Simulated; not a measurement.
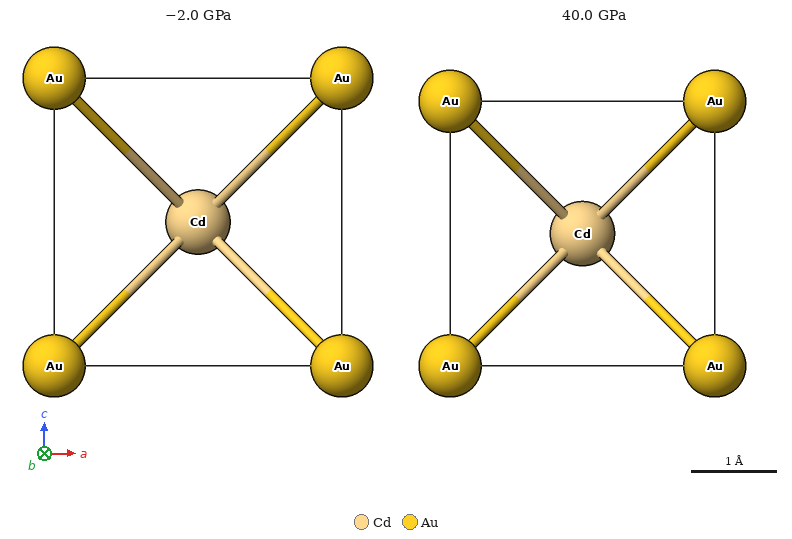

Solid CdAu (set up in Pm-3m), relaxed (cell and atoms) at several target pressures. The picture shows the first and the last member. The picture is a ball-and-stick view of the cell of the calculation, seen along the b axis.

Computed with an electronic-structure code: DFT PBE, scalar-relativistic, plane waves, PAW. Settings: plane-wave cutoff 420 eV; k-point mesh 12 × 12 × 12 at −2.0 to 10.0, 14 × 14 × 14 at 20.0 and 40.0 GPa; occupations gaussian; smearing width 0.1 eV; no spin polarisation; cell and atoms relaxed; force threshold 0.008 eV/Å.

```
pressure (GPa)  volume (Å³/atom)  a (Å)
          −2.0            19.906  3.415
           0.0            19.449  3.388
           2.0            19.048  3.365
           5.0            18.540  3.335
          10.0                 ?      ?
          20.0            16.832  3.229
          40.0            15.482  3.140
```

Q: Estimate the missing row from the others, and compare with the calculation.

A: Murnaghan's form V = V₀(1 + B′P/B₀)^(−1/B′), with V₀ = 19.449 Å³ from the row at zero pressure, fits the other rows with B₀ = 92.7 GPa and B′ = 5.12 (largest miss 0.014 Å³). At 10.0 GPa it gives 19.449 × (1 + 5.12 × 10.0/92.7)^(−1/5.12) = 17.848 Å³ per atom. The calculation gives 17.855 Å³/atom (a = 3.293 Å). The estimate is 0.007 Å³/atom too low. From the first member to the last: Au–Cd 2.957 → 2.719 Å.

The whole series:

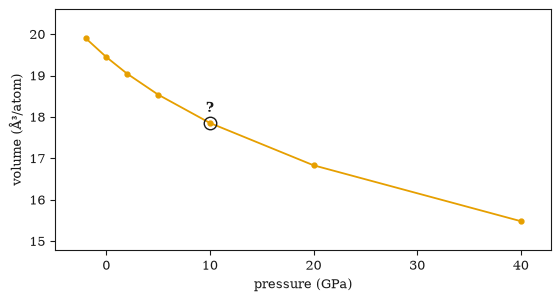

Time and hardware: 7 of the runs behind this (inputs of 2 atoms) needed 9.3 to 22 s of wall time each (median 16 s), on 1 to 2 threads of Arm Neoverse V2 (where recorded). Among them: PBE cell relaxation, 9.3 s on 2 threads. Some hosts were shared with other jobs. The program was a development build.
